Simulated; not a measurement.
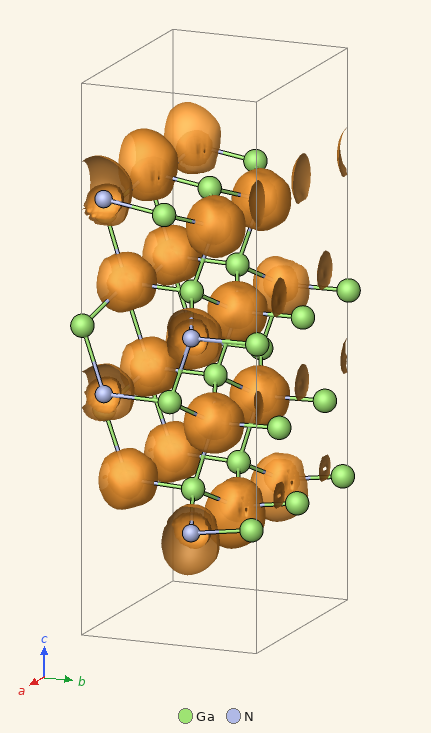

Figure 1: GaN (slab). Isosurface of the electron localisation function at 0.75 (orange), seen slightly off an axis. Only the valence region is drawn (cores and ρ < 0.01 e/Å³ removed). Sticks mark near contacts.

Theory: DFT PBEsol, scalar-relativistic, plane waves, PAW.

Core electrons are frozen (PAW), and the valence fields are smoothed inside the atomic spheres.

Q: What do the ELF domains correspond to?

A: At this value the surface marks out eight regions wrapped around N (the valence shell of each), counted in one cell of 16 atoms. Counts are for one cell; the picture repeats the cell along the surface.

Values along some short contacts:
Ga–N (1.81 Å): the ELF peaks at about 0.80 in the valence shell of N, 0.6 Å from its nucleus, and is about 0.55 at the midpoint. Ga–N (1.89 Å): the ELF peaks at about 0.85 in the valence shell of N, 0.6 Å from its nucleus, and is about 0.50 at the midpoint.

Cost: the PBEsol relaxation behind this (16 atoms in its input) took 4.5 min on 2 threads of Arm Neoverse V1, with a peak memory of 0.94 GiB. The host was shared, so the time is rough. The program was a development build.
